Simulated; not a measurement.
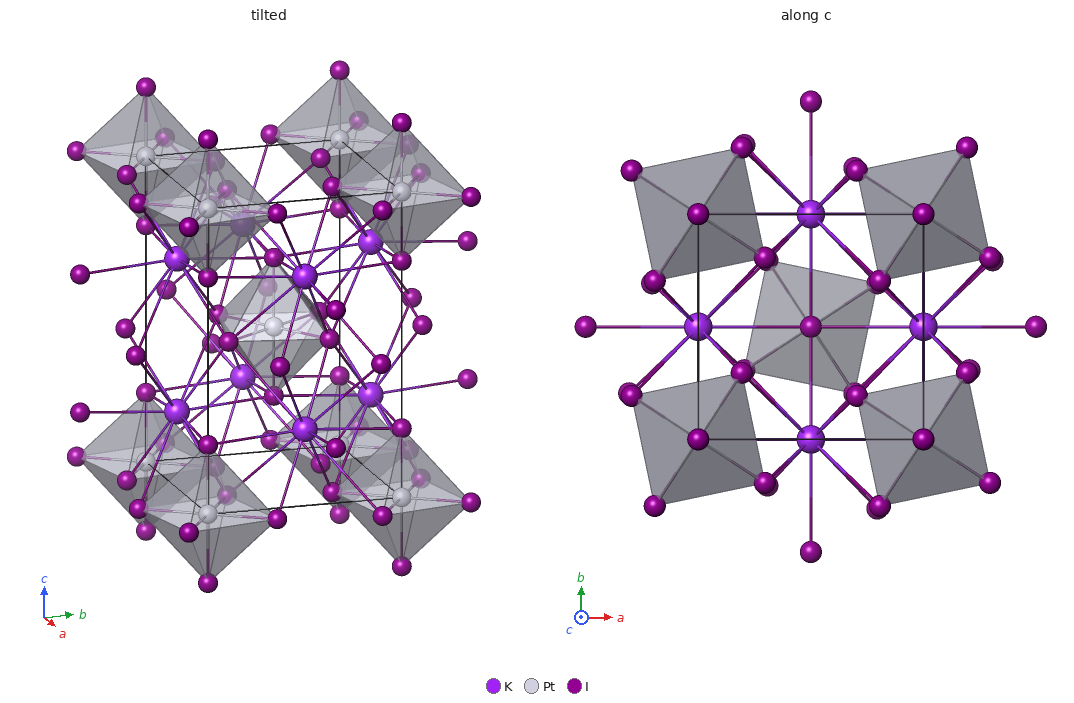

Drawn in the polyhedral manner and seen slightly off an axis and along the c axis. Thin lines show the conventional unit cell, with boundary atoms drawn in all their periodic places. A few atoms beyond the faces are included.

K₂PtI₆, space group P4/mnc (No. 128), a = 7.66 Å, b = 7.66 Å, c = 11.94 Å, α = 90.00°, β = 90.00°, γ = 90.00°.

Level of theory: DFT, PBE0, plane waves, PAW. Settings were an energy cutoff of 420 eV, k-points on a 2×2×2 grid, no spin polarisation.

Is it conducting or gapped at this level?

A semiconductor at this level, with a gap of 2.22 eV, indirect; the smallest direct gap is 2.25 eV.

Would the cell expand or shrink if it could?

The computed pressure is -0.3 GPa (stretched: it would shrink).

The initial geometry was a structure listed in the Materials Project. Earlier steps of the study may have refined or changed the cell and positions. It was run through an electronic-structure code as a DFT input.

The PBE0 single point behind this (18 atoms in its input) took 2 min of wall time on one NVIDIA H100 GPU, with 4 threads of AMD EPYC 7R13 (Zen 3). The host was shared, so the time is rough. The program was a development build.
